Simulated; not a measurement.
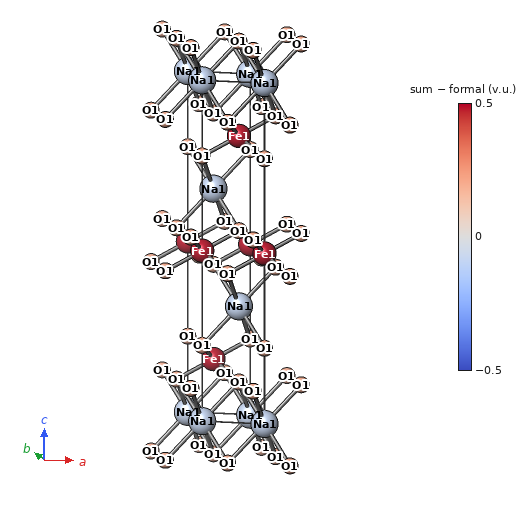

Atoms of NaFeO2 (R-3m, No. 166) coloured by their computed bond-valence sum less the size of their formal valence (view slightly off an axis).

Bond valence s = exp((R0 − d)/b), R0 fitted to published crystal structures with b = 0.37 Å; R0 in Å: Na+–O 1.774; Fe3+–O 1.747.

Origin of the cell: a calculation's input that goes back to an entry of the Crystallography Open Database (an earlier step may have relaxed or displaced it).

```
CELL_PARAMETERS angstrom
3.01874 0.00000 0.00000
-1.50937 2.61430 0.00000
0.00000 0.00000 15.93406
ATOMIC_POSITIONS crystal
Na 0.00000 0.00000 0.00000
Fe 0.66667 0.33333 0.83333
O 0.33333 0.66667 0.88867
O 0.00000 0.00000 0.77800
Na 0.66667 0.33333 0.33333
Fe 0.33333 0.66667 0.16667
O 0.00000 0.00000 0.22200
O 0.66667 0.33333 0.11133
Na 0.33333 0.66667 0.66667
Fe 0.00000 0.00000 0.50000
O 0.66667 0.33333 0.55533
O 0.33333 0.66667 0.44467
```

Site labels: Na1 at 0.000, 0.000, 0.000; Fe1 at 0.667, 0.333, 0.833; O1 at 0.333, 0.667, 0.889.

Which site departs most from its formal valence?

Answer. Fe1, whose sum is 3.48 against 3: it is overbonded, its bonds being short for the ion.

Give the sums of all sites.

Answer.
| site | x, y, z | formal valence | bond-valence sum | difference |
| --- | --- | --- | --- | --- |
| Na1 | 0.000, 0.000, 0.000 | +1 | 0.92 | -0.08 |
| Fe1 | 0.667, 0.333, 0.833 | +3 | 3.48 | 0.48 |
| O1 | 0.333, 0.667, 0.889 | −2 | 2.20 | 0.20 |

Is the structure strained by this measure?

Answer. The global instability index (root mean square of the differences over all atoms) is 0.28 v.u.: above 0.2, which by the usual rule of thumb marks a strained structure, or a parameter that doesn't suit the bond. The cell was not relaxed for this table, and a volume that is off by a few per cent shifts all sums together.

The run behind this (4 atoms in its input) needed 5.6 min (wall time) on one thread (processor not recorded). The program was a development build.
